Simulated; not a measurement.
**A series of single points on ThCo₅**

System: ThCo₅ (P6/mmm, 6 atoms in the cell).
Method: DFT, PBEsol, PAW with the program's default frozen-core files, scalar-relativistic, no spin polarisation.

The 7 runs differ only in the geometry, by an even scaling of the cell at fixed fractional positions. The structure derives from an entry of the Crystallography Open Database.

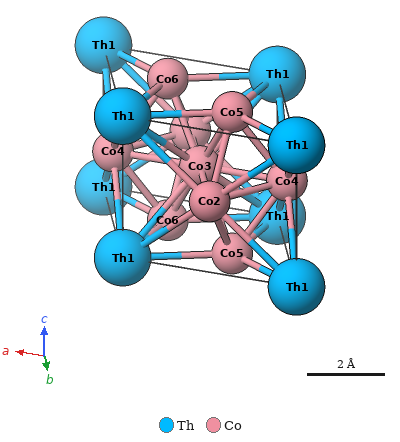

Figure 1. The structure of run 4 (ball-and-stick view of the cell of the calculation, seen at an oblique angle; atoms are numbered from 1 in the order of the input).

## Input of run 4
```yaml
crystal:
  lattice:
    - [4.999, 0.0, 0.0]
    - [-2.4995, 4.3292609935, 0.0]
    - [0.0, 0.0, 4.0015]
  atoms:
    - { symbol: Th, position: [0.0, 0.0, 0.0] }
    - { symbol: Co, position: [0.5, 0.0, 0.5] }
    - { symbol: Co, position: [0.5, 0.5, 0.5] }
    - { symbol: Co, position: [0.0, 0.5, 0.5] }
    - { symbol: Co, position: [0.3333333333, 0.6666666667, 0.0] }
    - { symbol: Co, position: [0.6666666667, 0.3333333333, 0.0] }
kpoints:
  mp_grid: { grid: [7, 7, 8] }
scf:
  occupations: { method: fermi_dirac, width: 0.08 }
  lower_state_search: "off"
hamiltonian:
  xc: pbesol
  pseudopotentials: { kind: paw }
output:
  forces: true
  stress: true
  eigenvalues: true
```

Command:
```bash
dft run input.yaml --threads 4 --pin off --max-ram 10240MiB --backend cpu --events-out ev --progress --plain --runs-dir out
```

Run 2 differs from it as follows:
```diff
-    - [4.999, 0.0, 0.0]
-    - [-2.4995, 4.3292609935, 0.0]
-    - [0.0, 0.0, 4.0015]
+    - [4.9314376638, 0.0, 0.0]
+    - [-2.4657188319, 4.270750294, 0.0]
+    - [0.0, 0.0, 3.9474190462]
```

## Results, with one run withheld

| run | volume per atom (Å³) | free energy per atom, from the lowest run given (meV) | pressure (GPa) |
| --- | --- | --- | --- |
| 1 | 13.575 | 0.00 | −6.39 |
| 2 | 13.856 | ? | ? |
| 3 | 14.145 | 34.69 | −12.85 |
| 4 | 14.433 | 60.36 | −15.59 |
| 5 | 15.299 | 163.18 | −22.06 |
| 6 | 16.598 | 369.14 | −28.14 |
| 7 | 17.320 | 500.84 | −30.20 |

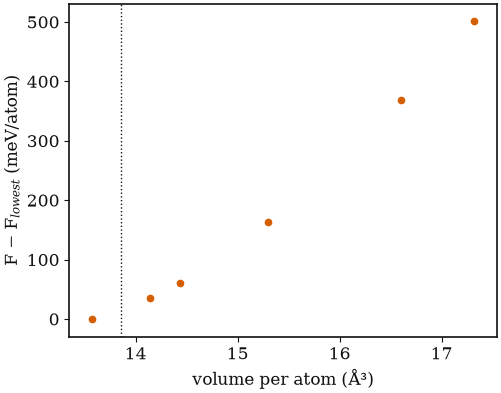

Figure 2. Free energy per atom of the runs given; the dotted line marks run 2.

Estimate the energy of run 2 from the others.

A cubic polynomial in V^(−2/3) (the Birch–Murnaghan form), fitted to the 6 runs given, misses them by at most 0.04 meV per atom. With x = V^(−2/3) − 0.16345 Å⁻², it reads F = 140.89 − 18208 x + 5.3739e+05 x² + 8.9704e+05 x³ (meV per atom). At run 2 it gives 14.22 meV per atom, and the run itself gives 14.25. The slope of the fit gives a pressure −dF/dV of −9.77 GPa there, and the run prints −9.77 GPa. The fit has no minimum inside this range.

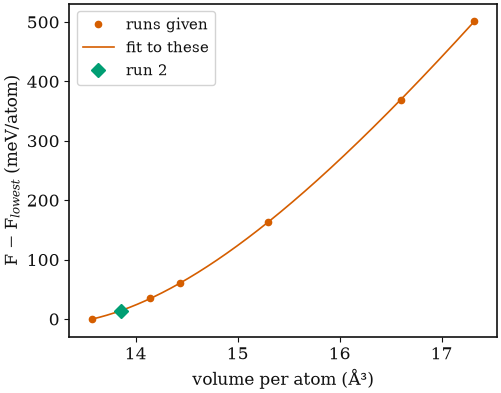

Figure 3. The fit and the withheld run.

## Output, shortened to warnings, some set-up lines, iterations and results (run 2)
```
Basis set: ecut = 420 eV, 1663 PW (Γ), exchange–correlation on 72×72×54 points (8 copies of the dense FFT grid, shifted against one another)
Symmetry: 24 space group operations
k-points: 40 of 392
Initial density: superposition of atomic densities (neutral atoms: chi_scale 0, normalization atom), corrected by the library's trained network
[...]
SCF iter   1: F=—  HF=-38521.670390 eV  |F-HF|=—  |Δ(HF+E_count)|=         —  Δρ=2.75e-2  dr2=4.34e-1  ethr=1.77e-3  ⟨swp⟩=4.7  Hψ=7753  notcnv=0  defer=7
SCF iter   2: F=—  HF=-38521.631897 eV  |F-HF|=—  |Δ(HF+E_count)|=   3.85e-2  Δρ=6.70e-3  dr2=3.16e-2  ethr=4.47e-4  ⟨swp⟩=2.0  Hψ=2992  notcnv=0  defer=20
SCF iter   3: F=—  HF=-38521.629920 eV  |F-HF|=—  |Δ(HF+E_count)|=   1.98e-3  Δρ=1.66e-3  dr2=2.44e-3  ethr=3.26e-5  ⟨swp⟩=1.0  Hψ=2340  notcnv=0  defer=20
SCF iter   4: F=—  HF=-38521.629712 eV  |F-HF|=—  |Δ(HF+E_count)|=   2.09e-4  Δρ=3.64e-4  dr2=5.98e-5  ethr=2.52e-6  ⟨swp⟩=2.4  Hψ=3124  notcnv=0  defer=20
SCF iter   5: F=—  HF=-38521.629764 eV  |F-HF|=—  |Δ(HF+E_count)|=   5.28e-5  Δρ=1.85e-4  dr2=1.37e-5  ethr=6.16e-8  ⟨swp⟩=2.0  Hψ=4299  notcnv=0  defer=20
SCF iter   6: F=—  HF=-38521.629760 eV  |F-HF|=—  |Δ(HF+E_count)|=   4.29e-6  Δρ=5.65e-5  dr2=2.79e-6  ethr=1.41e-8  ⟨swp⟩=2.3  Hψ=3317  notcnv=0  defer=20
SCF iter   7: F=—  HF=-38521.629760 eV  |F-HF|=—  |Δ(HF+E_count)|=   1.03e-7  Δρ=3.17e-5  dr2=7.77e-7  ethr=2.88e-9  ⟨swp⟩=2.1  Hψ=3606  notcnv=0  defer=20
SCF iter   8: F=-38521.629760 eV  HF=-38521.629760 eV  |F-HF|=6.79e-8  |Δ(HF+E_count)|=   1.40e-7  Δρ=1.25e-5  dr2=7.87e-8  ethr=1.03e-10  ⟨swp⟩=5.0  Hψ=9584  notcnv=0
SCF 1 converged in 8 iterations: F = -38521.629760 eV  dr2 = 7.87e-8
SCF converged after 8 iterations
Free energy (F): -38521.629760 eV
Harris-Foulkes:  -38521.629760 eV  (|F-HF|=6.79e-8)
Internal energy: -38521.358494 eV  (E = F + TS)
E sigma→0 (E₀):  -38521.494127 eV
Entropy (-TS):   -0.271266 eV (-45.211 meV/atom)
Fermi energy:    17.761187 eV
--- Per-component energies (eV) ---
  E_band       = -1225.391290
  E_kinetic    = 2508.648635
  E_local      = -17419.237674  (includes V_loc(G=0)·N_el)
  E_nonlocal   = 2437.027332
  E_hartree    = 7470.648577
  E_xc         = -1177.267465
  E_vxc        = -1203.738930  (∫ρ·V_xc dr)
  E_paw        = -19288.911285  (= ΣΔE_a)
  E_vpaw       = -2489.388307  (= ΣTr[D̂ρ^β])
  E_aug_tail   = 0.000310  (compensation charges beyond the density's cutoff)
  E_ewald      = -13053.346350
  E_core_change = 1.079425  (= ΣΔE_core)
  E_smearing   = -0.271266  (= −TS)
  E_closure    = -0.000000  (closes the sum)
  Σ components = -38521.629760   (vs F -38521.629760, Δ=0.00e0)
--- Forces (eV/Å), atoms counted from 1 ---
  atom   1  Th    -0.00000000    -0.00000000     0.00000000
  atom   2  Co    -0.00000000     0.00000000     0.00000000
  atom   3  Co    -0.00000000     0.00000000     0.00000000
  atom   4  Co    -0.00000000     0.00000000     0.00000000
  atom   5  Co    -0.00000000     0.00000000     0.00000000
  atom   6  Co    -0.00000000    -0.00000000     0.00000000
  max |Σ_I F_I| component: 2.78e-17 eV/Å
--- Stress (GPa, compression-positive) ---
      -10.097267      -0.000000       0.000000
       -0.000000     -10.097267       0.000000
        0.000000       0.000000      -9.106365
  P = ⅓ Tr σ = -9.7670 GPa (-97.670 kbar)
```

Notes: The run has no spin polarisation, so a magnetic state may lie lower. Spin–orbit coupling is left out, which matters for Th.

Cost: 7 timed runs behind this (inputs of 6 atoms) needed 2.4 to 3.6 s of wall time each (median 2.6 s), on 4 threads of Intel Xeon Platinum 8488C (Sapphire Rapids). The hosts were shared, and the program was a development build.
